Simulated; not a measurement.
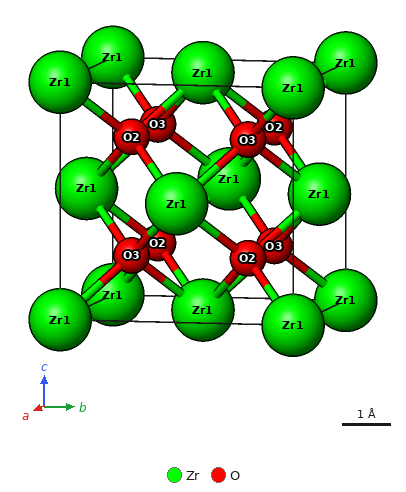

Fig. 1: The input geometry (ball-and-stick view of the cell 4 times as large as that of the calculation, set on its symmetry axes, seen at an oblique angle; atoms are numbered from 1 in the order of the input). An atom can appear more than once, as a periodic image. Near neighbours in the periodic cell (some may lie outside the picture): Zr has 8 O at 2.20 Å; O has 4 Zr at 2.20 Å.

## Geometry relaxation, with input and output: ZrO₂

ZrO₂ (Fm-3m, 3 atoms in the cell), computed with DFT PBEsol, scalar-relativistic, plane waves, PAW, PAW set soft_1, no spin polarisation.

The structure derives from an entry of the Crystallography Open Database. Figures and captions count atoms from 1; the log counts them from 0 in places.

### Output
```
Warning: [file] the record states the generating functional pbe (its physics header spells it `PBE`), which answers neither for hamiltonian.xc's functional nor for the pbesol family's — results may be inconsistent (PPs are generated against a specific XC)
Warning: [file] the record states the generating functional pbe (its physics header spells it `PBE`), which answers neither for hamiltonian.xc's functional nor for the pbesol family's — results may be inconsistent (PPs are generated against a specific XC)
Engine: dft, aarch64-unknown-linux-gnu
Pseudopotentials: kind: paw
Pseudopotential: Zr, paw, valence charge 12, recommended cutoff 420 eV (normal), [file]
Pseudopotential: O, paw, valence charge 6, recommended cutoff 420 eV (normal), [file]
Functional definition: PBEsol
  exchange = pbesol_x
  correlation = pbesol_c
Crystal: 3 atoms, lattice volume = 32.581 Å³
Basis set: ecut = 520 eV, 893 PW (Γ), exchange–correlation on 54×54×54 points (8 copies of the dense FFT grid, shifted against one another)
Bands: 16, of which v1, the nominal top of the filled ones, is band 12 counted from 1 (11 counted from 0)
Symmetry: 48 space group operations
Space group: Fm-3m (ITA 225), of the structure as read, at distance tolerance 3.2e-5 Å
k-points: 29 of 512
Non-local potential: Zr, projectors of the file, l = 0: 3, l = 1: 2, l = 2: 2, l = 3: 1
Non-local potential: O, projectors of the file, l = 0: 2, l = 1: 2, l = 2: 1
PAW form: soft (Blöchl's): semilocal exchange-correlation on the pseudo side does not see the compensation charge
PAW frozen core: Zr, regenerated for the run's functional, and the local potential with it (the file was generated under x = pbe(κ = 0.804, μ = 0.2195149727645171), c = pbe(β = 0.06672455060314922))
PAW frozen core: O, regenerated for the run's functional, and the local potential with it (the file was generated under x = pbe(κ = 0.804, μ = 0.2195149727645171), c = pbe(β = 0.06672455060314922))
PAW one-centre angular grid: Zr, 590 points (default); XC on 64 Gauss nodes
PAW one-centre angular grid: O, 110 points (default); XC on 64 Gauss nodes
Initial density: superposition of atomic densities (chi_scale 0.1, normalization cell, long waves kept (reshape's long-wave potential 0.00 eV rms))
Initial wavefunctions: pseudopotential atomic-orbital guess
Functional: x = pbesol(κ = 0.804, μ = 0.12345679012345678), c = pbesol(β = 0.046)
SCF iter   1: F=—  HF=-5255.726445 eV  |F-HF|=—  |Δ(HF+E_count)|=         —  Δρ=5.29e-2  dr2=8.27e-1  ethr=3.10e-3  ⟨swp⟩=6.0  Hψ=2283  notcnv=0
preconditioner: auto → none  [insulator: Δε(μ)=3.616 eV  Ē_g=17.427 eV  σ=0.020 eV  W_gap=1.00  n_scr=14 (ndim 8)  ℏωp=30.5 eV  f_vac=0.000  D(μ)=0.00/eV (n_scr^D=0)  ε∞_Penn≈4.1]
SCF iter   2: F=—  HF=-5255.642386 eV  |F-HF|=—  |Δ(HF+E_count)|=   8.41e-2  Δρ=2.42e-2  dr2=1.19e-1  ethr=3.10e-3  ⟨swp⟩=2.1  Hψ=833  notcnv=0
SCF iter   3: F=—  HF=-5255.665501 eV  |F-HF|=—  |Δ(HF+E_count)|=   2.31e-2  Δρ=4.99e-3  dr2=8.04e-3  ethr=4.95e-4  ⟨swp⟩=2.0  Hψ=580  notcnv=0
SCF iter   4: F=—  HF=-5255.666073 eV  |F-HF|=—  |Δ(HF+E_count)|=   5.72e-4  Δρ=5.31e-4  dr2=3.48e-5  ethr=3.35e-5  ⟨swp⟩=2.0  Hψ=741  notcnv=0
SCF iter   5: F=—  HF=-5255.666111 eV  |F-HF|=—  |Δ(HF+E_count)|=   3.82e-5  Δρ=1.24e-4  dr2=1.09e-6  ethr=1.45e-7  ⟨swp⟩=2.7  Hψ=844  notcnv=0
SCF iter   6: F=-5255.666112 eV  HF=-5255.666112 eV  |F-HF|=1.97e-8  |Δ(HF+E_count)|=   7.76e-7  Δρ=1.16e-5  dr2=2.93e-8  ethr=4.17e-10  ⟨swp⟩=9.8  Hψ=3567  notcnv=0
SCF 1 converged in 6 iterations: F = -5255.666112 eV  dr2 = 2.93e-8
  greatest PAW one-centre occupation: 0.996 electrons in one spin orbital (limit 2), on the Zr atom at site 0 (counted from 0), in its partial waves of l = 0
relax step   1: F+E_penalty+E_count = -5255.66611185 eV  Δ(F+E_penalty+E_count) = +0.000e0 eV  max|allowed force component| = 2.313e-18 eV/Å  Δτ_max = 0.0000 Å  P = -0.864 GPa  Ω = 32.581 Å³  (6 SCF iters, dr2 threshold 1.00e-7 eV, accepted)
Crystal: 3 atoms, lattice volume = 32.454 Å³
Initial density: handed on by an earlier stage of this run
Initial wavefunctions: those handed on with the density
iter 1 solved again at ethr=5.51e-7 eV; its pass at ethr=3.10e-3 eV (dr2=1.32e-4 eV) is discarded
SCF iter   1: F=—  HF=-5255.666443 eV  |F-HF|=—  |Δ(HF+E_count)|=         —  Δρ=6.34e-4  dr2=1.05e-4  ethr=5.51e-7  ⟨swp⟩=2.2  Hψ=2668  notcnv=0
preconditioner: auto → none  [insulator: Δε(μ)=3.338 eV  Ē_g=17.312 eV  σ=0.020 eV  W_gap=1.00  n_scr=14 (ndim 8)  ℏωp=30.6 eV  f_vac=0.020  D(μ)=0.00/eV (n_scr^D=0)  ε∞_Penn≈4.1]
SCF iter   2: F=—  HF=-5255.666427 eV  |F-HF|=—  |Δ(HF+E_count)|=   1.59e-5  Δρ=3.53e-4  dr2=3.55e-5  ethr=4.37e-7  ⟨swp⟩=2.0  Hψ=695  notcnv=0
SCF iter   3: F=—  HF=-5255.666418 eV  |F-HF|=—  |Δ(HF+E_count)|=   8.14e-6  Δρ=9.79e-5  dr2=3.09e-6  ethr=1.48e-7  ⟨swp⟩=2.0  Hψ=653  notcnv=0
SCF iter   4: F=-5255.666418 eV  HF=-5255.666418 eV  |F-HF|=4.91e-8  |Δ(HF+E_count)|=   8.86e-8  Δρ=2.70e-5  dr2=2.13e-7  ethr=1.25e-9  ⟨swp⟩=6.7  Hψ=3055  notcnv=0
SCF 2 converged in 4 iterations: F = -5255.666418 eV  dr2 = 2.13e-7
relax step   2: F+E_penalty+E_count = -5255.66641845 eV  Δ(F+E_penalty+E_count) = -3.066e-4 eV  max|allowed force component| = 9.252e-18 eV/Å  Δτ_max = 0.0000 Å  P = +0.125 GPa  Ω = 32.454 Å³  energy of the carried Pulay correction = +1.155e-5 eV  (4 SCF iters, dr2 threshold 3.00e-7 eV, accepted)
Crystal: 3 atoms, lattice volume = 32.470 Å³
iter 1 solved again at ethr=5.85e-9 eV; its pass at ethr=3.10e-3 eV (dr2=1.40e-6 eV) is discarded
SCF iter   1: F=—  HF=-5255.666421 eV  |F-HF|=—  |Δ(HF+E_count)|=         —  Δρ=7.30e-5  dr2=1.06e-6  ethr=5.85e-9  ⟨swp⟩=2.7  Hψ=2874  notcnv=0
preconditioner: auto → none  [insulator: Δε(μ)=3.331 eV  Ē_g=17.306 eV  σ=0.020 eV  W_gap=1.00  n_scr=14 (ndim 8)  ℏωp=30.6 eV  f_vac=0.020  D(μ)=0.00/eV (n_scr^D=0)  ε∞_Penn≈4.1]
SCF iter   2: F=—  HF=-5255.666423 eV  |F-HF|=—  |Δ(HF+E_count)|=   1.90e-6  Δρ=3.44e-5  dr2=3.89e-7  ethr=4.40e-9  ⟨swp⟩=2.0  Hψ=696  notcnv=0
SCF iter   3: F=-5255.666423 eV  HF=-5255.666423 eV  |F-HF|=1.10e-8  |Δ(HF+E_count)|=   9.57e-8  Δρ=9.27e-6  dr2=1.58e-8  ethr=1.63e-10  ⟨swp⟩=6.5  Hψ=2888  notcnv=0
SCF 3 converged in 3 iterations: F = -5255.666423 eV  dr2 = 1.58e-8
relax step   3: F+E_penalty+E_count = -5255.66642328 eV  Δ(F+E_penalty+E_count) = -4.834e-6 eV  max|allowed force component| = 1.349e-17 eV/Å  Δτ_max = 0.0000 Å  P = +0.000 GPa  Ω = 32.470 Å³  energy of the carried Pulay correction = +1.009e-5 eV  (3 SCF iters, dr2 threshold 3.92e-8 eV, accepted)
Initial wavefunctions: pseudopotential atomic-orbital guess (no wavefunctions were taken with the density)
iter 1 solved again at ethr=3.60e-8 eV; its pass at ethr=3.10e-3 eV (dr2=8.64e-6 eV) is discarded
SCF iter   1: F=—  HF=-5255.666406 eV  |F-HF|=—  |Δ(HF+E_count)|=         —  Δρ=1.04e-5  dr2=1.82e-8  ethr=3.60e-8  ⟨swp⟩=3.4  Hψ=3868  notcnv=0
SCF iter   2: F=—  HF=-5255.666408 eV  |F-HF|=—  |Δ(HF+E_count)|=   1.90e-6  Δρ=5.21e-6  dr2=6.27e-9  ethr=7.58e-11  ⟨swp⟩=2.1  Hψ=799  notcnv=0
SCF iter   3: F=—  HF=-5255.666408 eV  |F-HF|=—  |Δ(HF+E_count)|=   1.10e-9  Δρ=2.40e-6  dr2=5.32e-10  ethr=2.61e-11  ⟨swp⟩=2.0  Hψ=662  notcnv=0
SCF iter   4: F=—  HF=-5255.666408 eV  |F-HF|=—  |Δ(HF+E_count)|=  2.56e-10  Δρ=9.11e-7  dr2=5.40e-11  ethr=2.21e-12  ⟨swp⟩=2.4  Hψ=658  notcnv=0
SCF iter   5: F=-5255.666408 eV  HF=-5255.666408 eV  |F-HF|=1.82e-12  |Δ(HF+E_count)|=  8.00e-11  Δρ=6.96e-8  dr2=5.36e-13  ethr=1.00e-12  ⟨swp⟩=5.9  Hψ=1967  notcnv=0
SCF 4 converged in 5 iterations: F = -5255.666408 eV  dr2 = 5.36e-13
relax step   4: F+E_penalty+E_count = -5255.66640839 eV  Δ(F+E_penalty+E_count) = +1.490e-5 eV  max|allowed force component| = 8.866e-18 eV/Å  Δτ_max = 0.0000 Å  P = +0.000 GPa  Ω = 32.470 Å³  stress off target by 2.67e-4 GPa  SCF on the basis re-selected at this cell (its energy is not comparable with the rows above)  (5 SCF iters)
```

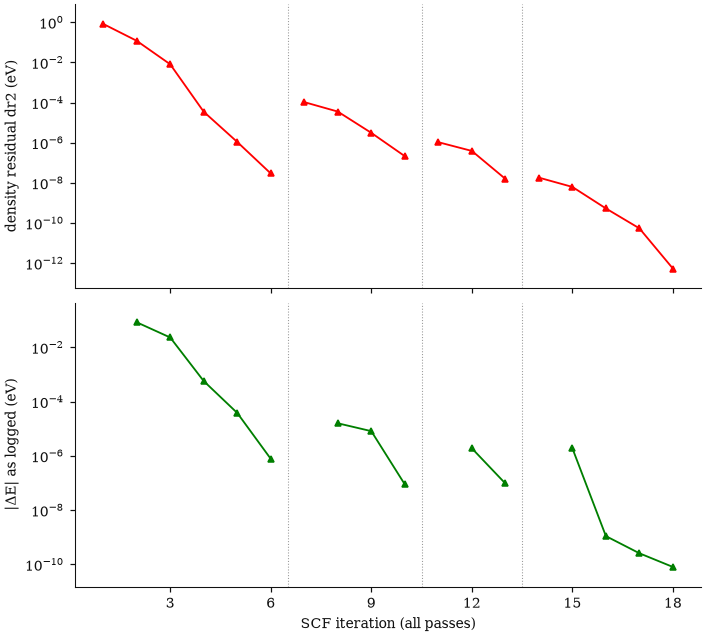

Fig. 2: Convergence of the self-consistent field: density residual dr2 and size of the energy change against the SCF iteration. The dotted lines part the SCF passes of the relaxation: geometry steps, rejected trials and re-solves on a re-selected basis. The passes take 6, 4, 3 and 5 iterations.

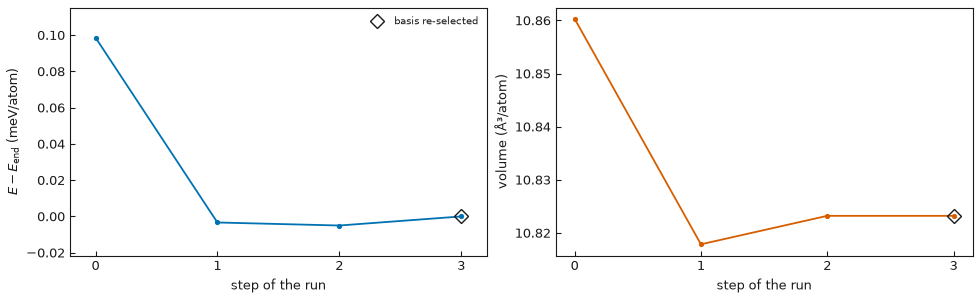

Fig. 3: Progress of the relaxation, step by step (the first geometry is step 0 here and step 1 in the log). The energy falls by 0.1 meV per atom in 2 geometry steps. All forces vanish by symmetry, so only the cell relaxes. The pressure goes from −0.86 to 0.00 GPa. No atom moves by more than 0.005 Å relative to the cell. A last SCF at the same geometry on a re-selected plane-wave basis shifts the energy by +0.0 meV per atom.

```
basis re-selected at this cell: Δ(F+E_penalty+E_count) = +1.490e-5 eV, ΔP = -0.000 GPa vs the last step (what re-selecting the basis moved, of the pressure what is left beyond the Pulay correction that the steps carried, after the strain that the cell walked since its last selection, with what the two solves' SCF thresholds leave and, on support functions, any second-order correction that the steps lacked; it is no measure of the basis error at this ecutwfc). This SCF's stress stands 2.67e-4 GPa from its target on what of the cell is left free (relax.cell.stress_tol is 5.00e-2 GPa) and its largest allowed force component is 8.87e-18 eV/Å (relax.f_tol is 5.00e-3 eV/Å): within both
SCF converged after 5 iterations
Free energy (F): -5255.666408 eV
Harris-Foulkes:  -5255.666408 eV  (|F-HF|=1.82e-12)
Internal energy: -5255.666408 eV  (E = F + TS)
E sigma→0 (E₀):  -5255.666408 eV
Fermi energy:    13.879315 eV
--- Per-component energies (eV) ---
  E_band       = -58.707711
  E_kinetic    = 655.209486
  E_local      = -1098.432263  (includes V_loc(G=0)·N_el)
  E_nonlocal   = 178.611594
  E_hartree    = 376.947722
  E_xc         = -297.330144
  E_vxc        = -366.853661  (∫ρ·V_xc dr)
  E_paw        = -3223.051442  (= ΣΔE_a)
  E_vpaw       = -181.138758  (= ΣTr[D̂ρ^β])
  E_aug_tail   = 0.000460  (compensation charges beyond the density's cutoff)
  E_ewald      = -1847.858118
  E_core_change = 0.236297  (= ΣΔE_core)
  E_smearing   = -0.000000  (= −TS)
  E_closure    = -0.000000  (closes the sum)
  Σ components = -5255.666408   (vs F -5255.666408, Δ=0.00e0)
--- Forces (eV/Å), atoms counted from 1 ---
  atom   1  Zr    -0.00000000     0.00000000    -0.00000000
  atom   2  O      0.00000000     0.00000000     0.00000000
  atom   3  O      0.00000000    -0.00000000     0.00000000
  max |Σ_I F_I| component: 1.50e-17 eV/Å
--- Stress (GPa, compression-positive) ---
        0.000267      -0.000000      -0.000000
       -0.000000       0.000267      -0.000000
       -0.000000      -0.000000       0.000267
  P = ⅓ Tr σ = 0.0003 GPa (0.003 kbar)
--- Band table (eV; the first three rows and the last of 29) ---
  k-point 0: bands = ["-35.6588", "-13.5209", "-13.5209", "-13.5209", "-6.0017", "-3.3262", "6.8403", "6.8403", "6.8403", "11.6667", "11.6667", "11.6667", "15.5450", "15.5450", "18.6914", "21.7956"]
  k-point 1: bands = ["-35.6511", "-13.6448", "-13.5323", "-13.5323", "-5.7695", "-3.4924", "6.9949", "6.9949", "7.2766", "11.2891", "11.3748", "11.3748", "15.8479", "15.8479", "19.1691", "21.2437"]
  k-point 2: bands = ["-35.6326", "-13.9218", "-13.5598", "-13.5598", "-5.2765", "-3.7818", "7.3727", "7.3727", "8.2969", "10.5414", "10.8713", "10.8713", "16.2796", "16.2796", "19.0473", "21.1102"]
  k-point 28: bands = ["-35.5890", "-14.0365", "-14.0365", "-13.7181", "-4.1540", "-4.1540", "7.3330", "7.4307", "9.7833", "9.7833", "10.8022", "12.0052", "16.6620", "16.8229", "18.6279", "18.6279"]
--- Relaxed structure (3 steps of the walk, 3 accepted, 1 SCFs on fresh bases) ---
  F+E_penalty+E_count = -5255.66640839 eV   max|allowed force component| = 8.866e-18 eV/Å   (the final SCF, on the basis selected at the relaxed cell)
  cell:  # Å, volume = 32.4696 Å³
    - [-7.643058049343386e-35, 2.5321097350179014, 2.5321097350179014]
    - [2.5321097350179014, 4.45845052878364e-35, 2.5321097350179014]
    - [2.5321097350179014, 2.5321097350179014, 1.9107645123358462e-35]
  atoms:
    - { symbol: Zr, position: [-6.125348296816061e-35, 7.398169355010836e-35, 4.5386498954168427e-35] }
    - { symbol: O, position: [0.24999999999999997, 0.24999999999999997, 0.24999999999999997] }
    - { symbol: O, position: [0.7499999999999999, 0.7499999999999999, 0.7499999999999999] }
```

### Trajectory as extended XYZ (Å, eV, eV/Å), 4 frames, from step=1 to step=4
```
3
Lattice="0.0000 2.5350 2.5350 2.5350 0.0000 2.5350 2.5350 2.5350 0.0000" Properties=species:S:1:pos:R:3:forces:R:3 step=1 energy=-5255.66611 pressure_GPa=-0.86
Zr    0.0000    0.0000    0.0000    0.0000   0.0000   0.0000
O     1.2675    1.2675    1.2675    0.0000   0.0000   0.0000
O     3.8025    3.8025    3.8025    0.0000   0.0000   0.0000
3
Lattice="0.0000 2.5317 2.5317 2.5317 0.0000 2.5317 2.5317 2.5317 0.0000" Properties=species:S:1:pos:R:3:forces:R:3 step=2 energy=-5255.66642 pressure_GPa=0.13
Zr    0.0000    0.0000    0.0000    0.0000   0.0000   0.0000
O     1.2658    1.2658    1.2658    0.0000   0.0000   0.0000
O     3.7975    3.7975    3.7975    0.0000   0.0000   0.0000
3
Lattice="0.0000 2.5321 2.5321 2.5321 0.0000 2.5321 2.5321 2.5321 0.0000" Properties=species:S:1:pos:R:3:forces:R:3 step=3 energy=-5255.66642 pressure_GPa=0.00
Zr    0.0000    0.0000    0.0000    0.0000   0.0000   0.0000
O     1.2661    1.2661    1.2661    0.0000   0.0000   0.0000
O     3.7982    3.7982    3.7982    0.0000   0.0000   0.0000
3
Lattice="0.0000 2.5321 2.5321 2.5321 0.0000 2.5321 2.5321 2.5321 0.0000" Properties=species:S:1:pos:R:3:forces:R:3 step=4 energy=-5255.66641 pressure_GPa=0.00
Zr    0.0000    0.0000    0.0000    0.0000   0.0000   0.0000
O     1.2661    1.2661    1.2661    0.0000   0.0000   0.0000
O     3.7982    3.7982    3.7982    0.0000   0.0000   0.0000
```

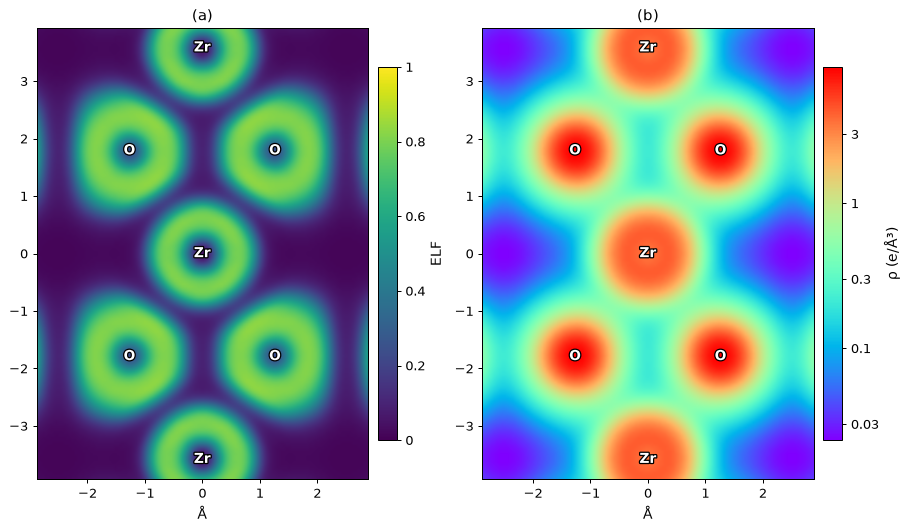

Fig. 4: (a) ELF; (b) valence charge density (pseudo) on the (011) plane of the conventional cell. Atoms in the plane: Zr and O. Zr–O (2.19 Å): ρ is about 0.55 e/Å³ halfway; the ELF peaks at about 0.85 in the valence shell of O, 0.6 Å from its nucleus, and drops to about 0.20 between the two atoms. Away from the nuclei the density in this plane falls to 0.02 e/Å³ at its lowest. The strong features right at Zr lie inside the PAW spheres (semicore, d or f shells) and say nothing about bonding. The plotted fields are those of the smooth pseudo-waves, so they aren't physical inside the PAW spheres.

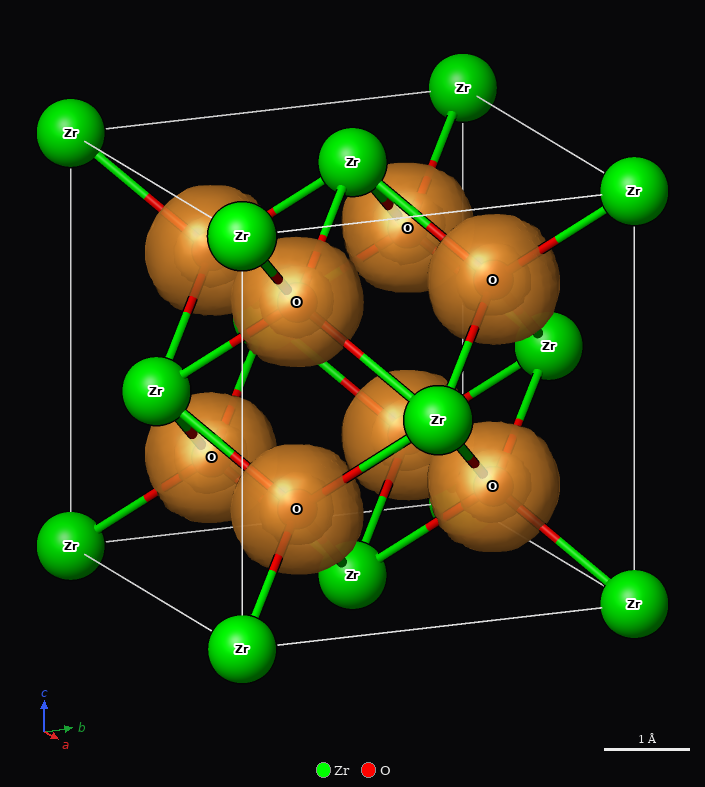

Fig. 5: Isosurface of the electron localisation function at 0.75 (orange), seen slightly off an axis. Only the valence region is drawn (cores and ρ < 0.01 e/Å³ removed). Sticks mark near contacts. The outline is the cell set on symmetry axes. Values along some short contacts: Zr–O (2.19 Å): the ELF peaks at about 0.85 in the valence shell of O, 0.6 Å from its nucleus, and drops to about 0.20 between the two atoms.

This output came from the following input.

### Input
```yaml
crystal:
  lattice:
    - [0.0, 2.535, 2.535]
    - [2.535, 0.0, 2.535]
    - [2.535, 2.535, 0.0]
  atoms:
    - { symbol: Zr, position: [0.0, 0.0, 0.0] }
    - { symbol: O, position: [0.25, 0.25, 0.25] }
    - { symbol: O, position: [0.75, 0.75, 0.75] }
basis:
  ecutwfc: 520.0
kpoints:
  mp_grid: { grid: [8, 8, 8] }
hamiltonian:
  xc: pbesol
  pseudopotentials: { kind: paw, paw: { folder: soft_1 } }
scf:
  occupations: { method: gaussian, width: 0.02 }
output:
  forces: true
  stress: true
  eigenvalues: true
  write_density: true
  write_potential: true
  elf: true
  volumetric_format: npy
relax:
  adjacent_minimum: "off"
  f_tol: 0.005
  max_steps: 80
  cell: { stress_tol: 0.05 }
```

Launch command:
```bash
dft run input.yaml --threads 2 --pin off --max-ram 4096MiB --backend cpu --events-out ev --progress --plain --runs-dir out
```

### Results in brief

| quantity | value |
| --- | --- |
| outcome | converged |
| space group (tolerance 0.01 Å) | Fm-3m (225) |
| electrons treated | 24 |
| free energy | −5255.6664 eV |
| Fermi energy | 13.879 eV |
| gap on the k-point mesh | 3.33 eV |
| pressure | 0.00 GPa |
| final volume | 32.47 Å³ |
| largest force (length of the vector) at the end | under 0.001 eV/Å |
| final cell | a = 3.581 Å, b = 3.581 Å, c = 3.581 Å, α = 60.00°, β = 60.00°, γ = 60.00° |
| hardware | 2 threads of Arm Neoverse N1, 98 GiB of memory available, shared host |
| wall time | 5.8 s (CPU time 10 s) |
| peak memory | 0.31 GiB |

The program warns: the PAW datasets were made with another functional.
